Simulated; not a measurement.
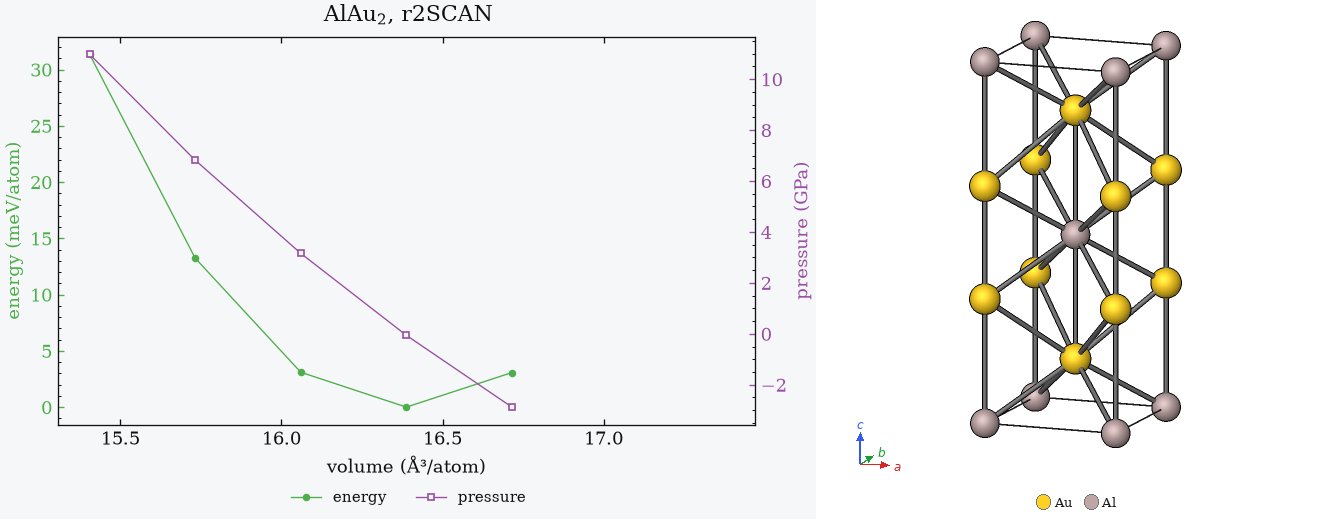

The figure shows the energy and pressure against volume for AlAu₂, space group I4/mmm (No. 139). The conventional cell is drawn beside the plot.

Cell as given: a = 4.994 Å, b = 4.994 Å, c = 4.994 Å, α = 140.89°, β = 140.89°, γ = 56.50°; 3 atoms.

Calculation: plane-wave DFT, no spin polarisation; energies at scaled volumes of the given cell, shape and fractions fixed, counted from the fit's minimum, third-order Birch-Murnaghan fit. Level: r2SCAN.

- k mesh: 11×11×11
- occupations: Fermi–Dirac
- smearing width: 0.05 eV
- potentials: built-in PAW
- wave cutoff: 500 eV
- density cutoff: 2000 eV

The points at volume 17.04 Å³/atom and 17.37 Å³/atom are left out of the plot. What values does the calculation give there?

| volume (Å³/atom) | energy (meV/atom) | pressure (GPa) |
| --- | --- | --- |
| 17.04 | 11.56 | −5.36 |
| 17.37 | 24.79 | −7.53 |

Limits of the calculation: spin-orbit coupling left out, heavy elements; the atomic fractions, and in a volume scan the shape, are frozen while scaling, which makes layered, chain and framework solids too stiff.

Run time: a run of the r2SCAN equation of state behind this (3 atoms in its input) took 70 s (wall time) on 2 threads of Arm Neoverse V2. The host was shared with other jobs. The program was a development build.
